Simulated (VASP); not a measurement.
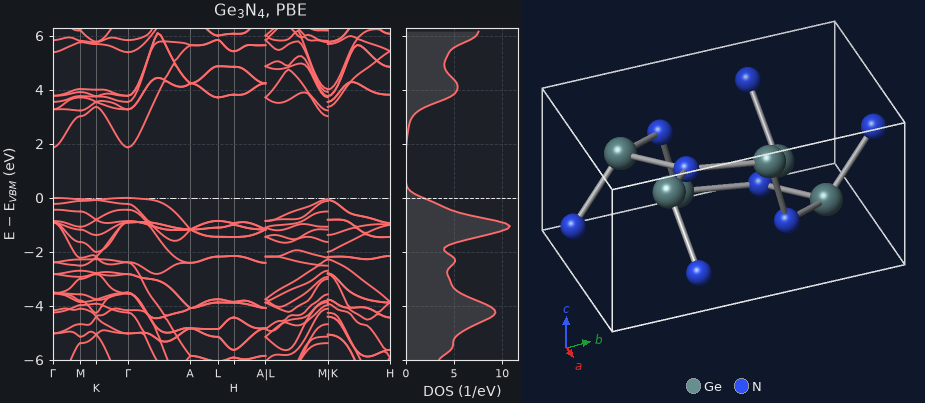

Band structure and density of states, beside the structure. Energies are counted from the top of the valence band. The DOS curve is built from the levels of the k mesh with Gaussians 0.55 eV wide, which also blur the band edges; ripples of that width can come from the mesh.

The VASP input:

POSCAR:
```
Ge3N4                                   
1.0
    8.1203601272      0.0000000466      0.0000000000
   -4.0601800527      7.0324381315      0.0000000000
    0.0000000000      0.0000000000      3.1103288672
  Ge              N             
     6     8
Direct
     0.8292605315063639    0.2355606845157467    0.7500000000000000
     0.5936998469906385    0.8292605315063426    0.2500000000000000
     0.2355606845157254    0.4063001530094041    0.2500000000000000
     0.7644393154842746    0.5936998469905959    0.7500000000000000
     0.4063001530093615    0.1707394684936574    0.7500000000000000
     0.1707394684936361    0.7644393154842533    0.2500000000000000
     0.6666666699999979    0.3333333300000021    0.7500000000000000
     0.3333333300000021    0.6666666699999979    0.2500000000000000
     0.6696350205980508    0.9727209558616678    0.7500000000000000
     0.6969140647363687    0.6696350205980366    0.2500000000000000
     0.9727209558616892    0.3030859352636313    0.2500000000000000
     0.0272790441383108    0.6969140647363687    0.7500000000000000
     0.3303649794019492    0.0272790441383322    0.2500000000000000
     0.3030859352636313    0.3303649794019634    0.7500000000000000
```

INCAR.step1:
```
SYSTEM = Ge3N4
  PREC = Accurate
  ENCUT = 450
  EDIFF = 1E-6
  ISMEAR = 0
  SIGMA = 0.02
  LREAL = .FALSE.
  LASPH = .TRUE.
  NELM = 120
  ALGO = Normal
  ISIF = 2
  LWAVE = .FALSE.
  LCHARG = .TRUE.
  GGA = PE
  KPAR = 8
```

KPOINTS.step1:
```
Automatic mesh
0
G
  6 6 12
  0 0 0
```

INCAR.step2:
```
SYSTEM = Ge3N4
  PREC = Accurate
  ENCUT = 450
  EDIFF = 1E-6
  ISMEAR = 0
  SIGMA = 0.05
  LREAL = .FALSE.
  LASPH = .TRUE.
  NELM = 120
  ALGO = Normal
  ISIF = 2
  LWAVE = .FALSE.
  LCHARG = .FALSE.
  GGA = PE
  KPAR = 8
  ICHARG = 11
```

KPOINTS.step2:
```
path GMKGALHA,LM,KH
20
line-mode
reciprocal
 0.0000000000  0.0000000000  0.0000000000  G
 0.5000000000  0.0000000000  0.0000000000  M

 0.5000000000  0.0000000000  0.0000000000  M
 0.3333333333  0.3333333333  0.0000000000  K

 0.3333333333  0.3333333333  0.0000000000  K
 0.0000000000  0.0000000000  0.0000000000  G

 0.0000000000  0.0000000000  0.0000000000  G
 0.0000000000  0.0000000000  0.5000000000  A

 0.0000000000  0.0000000000  0.5000000000  A
 0.5000000000  0.0000000000  0.5000000000  L

 0.5000000000  0.0000000000  0.5000000000  L
 0.3333333333  0.3333333333  0.5000000000  H

 0.3333333333  0.3333333333  0.5000000000  H
 0.0000000000  0.0000000000  0.5000000000  A

 0.5000000000  0.0000000000  0.5000000000  L
 0.5000000000  0.0000000000  0.0000000000  M

 0.3333333333  0.3333333333  0.0000000000  K
 0.3333333333  0.3333333333  0.5000000000  H
```

System: Ge₃N₄, space group P6_3/m, 14 atoms in the cell.

Level of theory: PBE, VASP PAW PBE potentials, release 64 (Ge_d, N), no spin polarisation, no spin-orbit coupling, 6×6×12 k mesh, 450 eV cutoff, Gaussian smearing of 0.02 eV; code VASP 6.6.1.

What does the band structure say about the gap?

Answer. The material is gapped. The gap along this path is 1.87 eV and direct: both edges lie at Γ. At M the top valence band lies only 0.05 eV lower.

How many bands meet at the valence-band top?

Answer. The top valence level at Γ is a single band, not degenerate (spin aside).

What are the direct gaps at M, H and A?

Answer. The direct gaps are 3.08 eV at M, 4.75 eV at H and 5.41 eV at A.

LDA, GGA and most meta-GGA functionals understate gaps. The cell was derived from a database entry in an earlier step, so it needn't be the measured one.

Cost: the PBE band structure behind this (14 atoms in its input) took 3.7 min on 8 MPI ranks of Intel Xeon 6975P-C (Granite Rapids). Command: `mpirun -np 8 vasp_std > vasp.out`. The host was shared with other jobs, which can slow a run.
